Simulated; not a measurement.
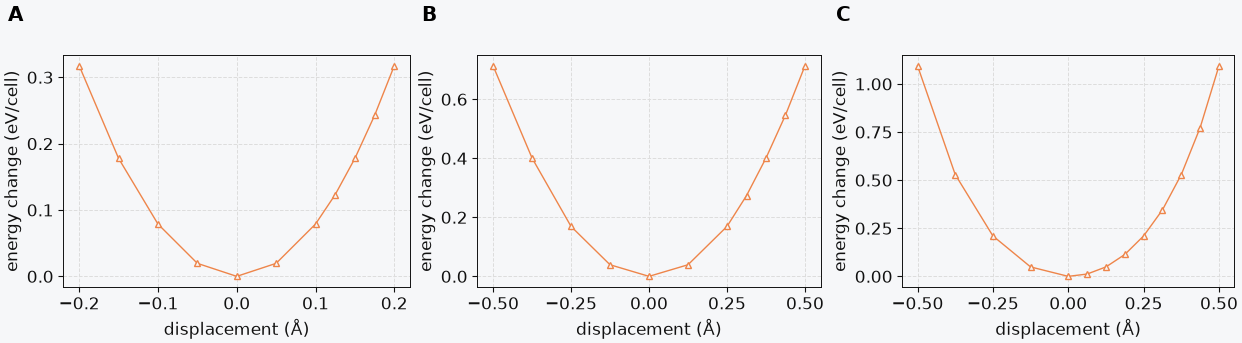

Each panel shows the energy change against displacement for one of these solids: InRh, Pm-3m (No. 221), 16.3 Å³/atom, moved element In, direction [-0.57735, -0.57735, -0.57735]; PtS₂, P-3m1 (No. 164), 18.3 Å³/atom, moved element S, direction [0.70711, -0.70711, 0.0]; TaRu, Pm-3m (No. 221), 15.5 Å³/atom, moved element Ru, direction [0.0, 0.0, 1.0].

Method: all atoms of one element of a crystal moved along a line, all else fixed, by plane-wave density functional theory with PAW datasets, free energies less that of the undisturbed cell, pressure positive in compression; scalar-relativistic. Level: PBEsol, no spin polarisation.

> Which panel belongs to which solid?

A is PtS₂ (energy change from 0.0000 eV/cell to 0.3174 eV/cell); B is TaRu (energy change from 0.0000 eV/cell to 0.7136 eV/cell); C is InRh (energy change from 0.00 eV/cell to 1.09 eV/cell).

For InRh, limits of the calculation: reference crystal is not relaxed.

For PtS₂, limits of the calculation: reference crystal is not relaxed.

Timing: 23 of the runs behind this (PBEsol single point; inputs of 2 to 3 atoms) took 5.3 to 63 s of wall time each (median 28 s), on one thread of Arm Neoverse V1 or Intel Xeon Platinum 8488C (Sapphire Rapids). The hosts were shared, and the program was a development build.
